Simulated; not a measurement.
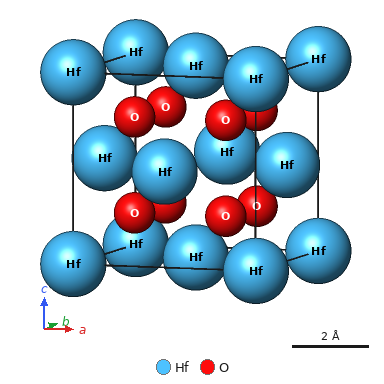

Drawn in the spheres-only manner and seen slightly off an axis. One conventional unit cell is outlined, and atoms on its boundary appear in each equivalent place.

HfO₂, fluorite (CaF₂ type), space group Fm-3m (No. 225), a = 5.098 Å, b = 5.098 Å, c = 5.098 Å, α = 90.00°, β = 90.00°, γ = 90.00°. Provenance: a structure as deposited in the Crystallography Open Database. Earlier steps of the study may have refined or changed the cell and positions. It went into a calculation with the program.

This one geometry was computed with an electronic-structure code (DFT, plane waves, PAW) at four levels of theory: PBE, PBE with spin-orbit coupling, PBEsol and r2SCAN.

> Which level gives the highest pressure at this volume, and what does that say about its equilibrium volume?

Highest: PBE (0.0 GPa) and PBE with spin-orbit coupling (-0.2 GPa), which points to the largest equilibrium volume. Lowest, with the smallest volume: PBEsol (-7.9 GPa). Levels within 0.5 GPa of each other can't be told apart.

> How does the band gap change with the level of theory?

PBEsol: a gap of 3.61 eV, direct; PBE: a gap of 3.75 eV, direct; PBE with spin-orbit coupling: a gap of 3.75 eV, direct; r2SCAN: a gap of 4.24 eV, direct.

> Collect the results in a table.

| level | cutoff (eV) | k-mesh of the run's cell | gap (eV) | pressure (GPa) |
| --- | --- | --- | --- | --- |
| PBE | 420 | 8×8×8 | 3.75 | 0.0 |
| PBE with spin-orbit coupling | 420 | 8×8×8 | 3.75 | -0.2 |
| PBEsol | 420 | 8×8×8 | 3.61 | -7.9 |
| r2SCAN | 500 | 8×8×8 | 4.24 | -6.0 |

Gaps are taken on the k-mesh, the band path or extra points of each run.

Wall time of the runs with 3 atoms in the input: PBE single point with spin-orbit coupling, 10 s; PBE single point, 13 s; PBEsol single point, 13 s; r2SCAN single point, 15 s. They ran on one thread of Intel Xeon 6975P-C (Granite Rapids). Launch command: `dft run input.yaml --threads 1 --pin off --max-ram 2560MiB --backend cpu --events-out ev --progress --plain --runs-dir out`. Each time covers all that its run computed. The hosts were shared, so the times are rough. The program was a development build.
